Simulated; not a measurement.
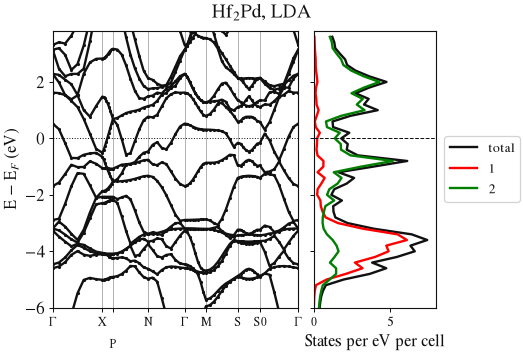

Band structure and density of states. Energies are counted from the Fermi level. The path runs straight from each named point to the next. The partial curves are projected on Löwdin-orthogonalised atomic shells.

System: Hf₂Pd, space group I4/mmm (No. 139), 3 atoms in the cell.

Method: DFT, LDA, PAW with the program's default frozen-core files, scalar-relativistic, no spin polarisation, 18×18×18 k mesh, Fermi-Dirac smearing of 0.05 eV.

Question: Assign each number in the legend. The candidates: Hf, Pd.

Answer: 1 is Pd; 2 is Hf.

Question: Metal, semiconductor or insulator?

Answer: A metal: 2 bands cross the Fermi level along this path.

The cell is at −7 GPa in this functional. Spin-orbit coupling is left out, which matters for Hf.

Cost: the run behind this (3 atoms in its input) took 96 s of wall time on one thread (processor not recorded). The program was a development build.
